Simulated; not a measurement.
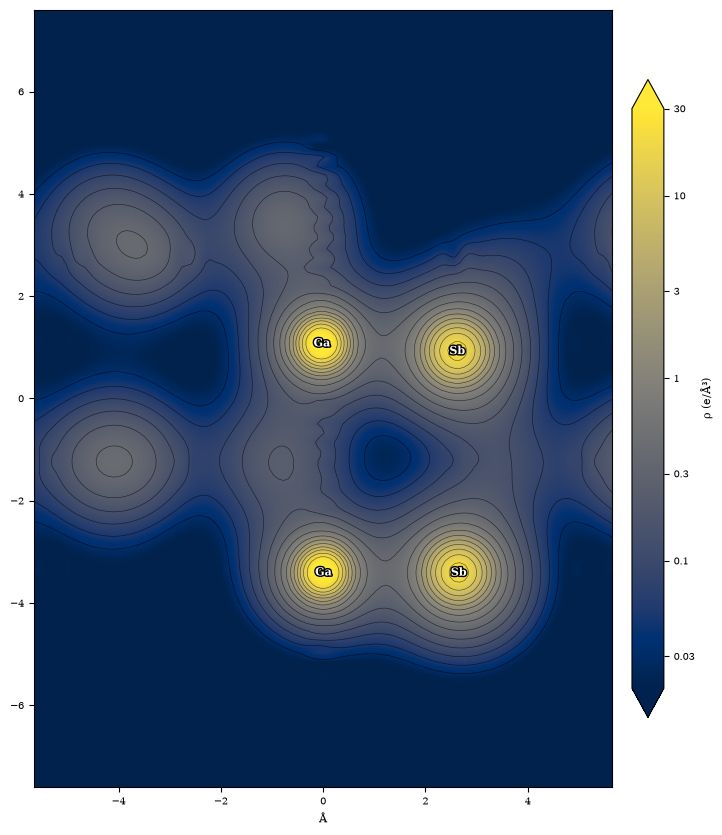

*GaSb (slab). Valence electron density on the (110) plane of the calculation cell, a cut from vacuum to vacuum.*

Not relaxed (largest force 1.1 eV/Å).

These are results of DFT PBE+D3(BJ), scalar-relativistic, plane waves, PAW, not measurements.

The density is the valence pseudo-density of a PAW calculation; it isn't the true density close to the nuclei.

Interpret the plot.

Atoms in the plane: Ga and Sb. Ga–Sb (2.65 Å): ρ at the midpoint is about 0.41 e/Å³. The density dies away to nearly zero in the vacuum.

Metal or insulator at this level of theory?

It is gapped, with a Kohn–Sham gap of 0.31 eV at the computed k-points, an upper bound to the gap of this method.

Timing: the PBE+D3(BJ) single point behind this (16 atoms in its input) took 29 s (wall time) on 4 threads of Arm Neoverse V1, with a peak memory of 2.8 GiB. The host was shared, so the time is rough. The program was a development build.
